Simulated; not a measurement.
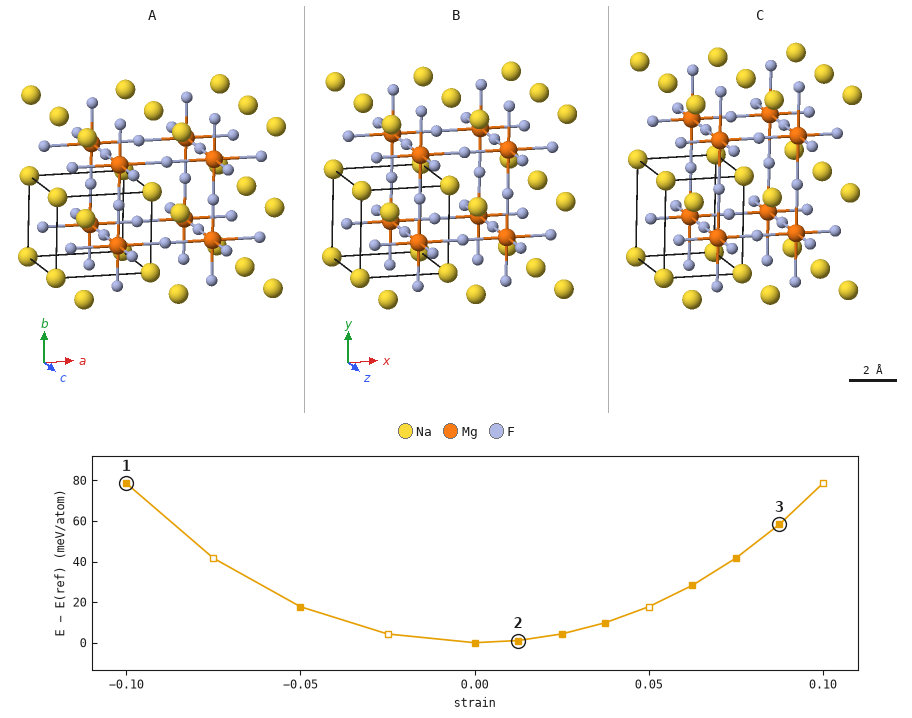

Energy scan for crystalline NaMgF$_{3}$ (Pm-3m), in which the cell is strained along x and oppositely along y, with the atoms kept at their fractional coordinates. x, y and z are the Cartesian axes of the input. The frames are shuffled; the numbered points of the plot belong to them. Hollow markers are points alike by symmetry, not computed again. A ball-and-stick model of the cell of the calculation, repeated 2 × 2 × 2 with one cell outlined, seen along the c axis, with a slight tilt.

Computed with an electronic-structure code, DFT LDA, scalar-relativistic, plane waves, PAW. (plane-wave cutoff 420 eV; k-point mesh 6 × 6 × 6; occupations gaussian; smearing width 0.05 eV; no spin polarisation). Energies (free energies at the smearing named) are counted from the cell as listed in its source, which wasn't relaxed.

**Which frame belongs to which numbered point?**

Point 1 is frame C (the strain −0.10, 78.5 meV/atom); 2 is frame B (the strain 0.0125, 1.1 meV/atom); 3 is frame A (the strain 0.0875, 58.3 meV/atom). Of the computed points the lowest is at the strain 0.00, 0.0 meV/atom. The unrelaxed reference is under a pressure of −6.5 GPa. The distortion takes the space group from Pm-3m to Pmmm. At the strain −0.10 the cell of the drawing goes a 3.951 → 3.556 Å, b 3.951 → 4.346 Å.

Run times: 9 of the runs behind this (LDA single point; inputs of 5 atoms) needed 3.3 to 12 s of wall time each (median 9.1 s), on one thread (processor not recorded). The program was a development build.
